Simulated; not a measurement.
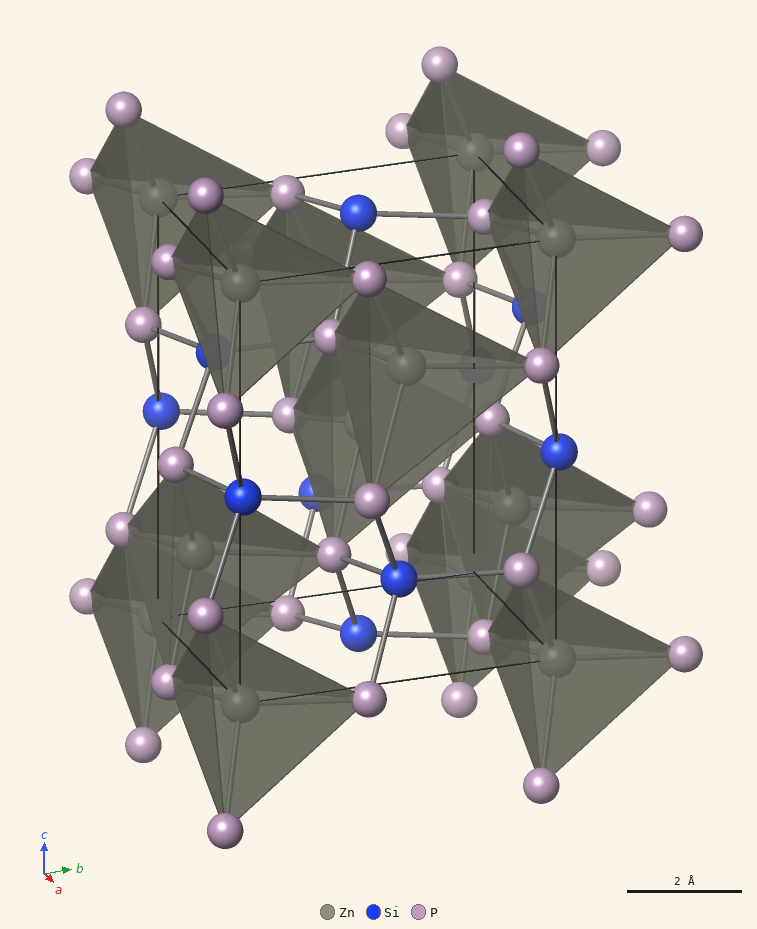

The figure gives a polyhedral picture of the atoms, viewed slightly off an axis. The wireframe shows the unit cell. Some neighbours outside the box are added.

The lattice constants are a = 6.51 Å, b = 6.51 Å, c = 7.65 Å, α = 90.00°, β = 90.00°, γ = 108.00°.

The bonds drawn are P–Si up to 2.53 Å, P–Zn up to 2.96 Å (cut-off distances).

The composition is ZnSiP2.

How is P coordinated?

Answer. Each P has two Zn and two Si in a distorted tetrahedral arrangement (about 2.1 to 2.6 Å to Zn, 2.2 to 2.4 Å to Si).

To which atoms is each Zn bonded?

Answer. Each Zn has four P in a distorted tetrahedral arrangement at about 2.1 to 2.6 Å.

What extended units do the bonds make?

Answer. The bonds build a three-dimensional framework.

What pseudo-symmetry does the cell have?

Answer. It is a distorted form of a body-centred tetragonal structure, space group I-42d (No. 122) within 0.45 Å: chalcopyrite.

It goes back to a structure listed in the Materials Project. Later steps of the study changed the cell or its atoms. An electronic-structure calculation with the program was run on it.

At this level of theory the cell isn't at rest (force components up to 2.4 eV/Å), so its distances can differ from those at equilibrium, the more so the softer the solid.

The PBEsol single point behind this (16 atoms in its input) took 40 s of wall time on 4 threads (processor not recorded). The command was `dft run input.yaml --threads 4 --pin off --max-ram 5120MiB --backend cpu --events-out ev --progress --plain --runs-dir out`. The program was a development build.
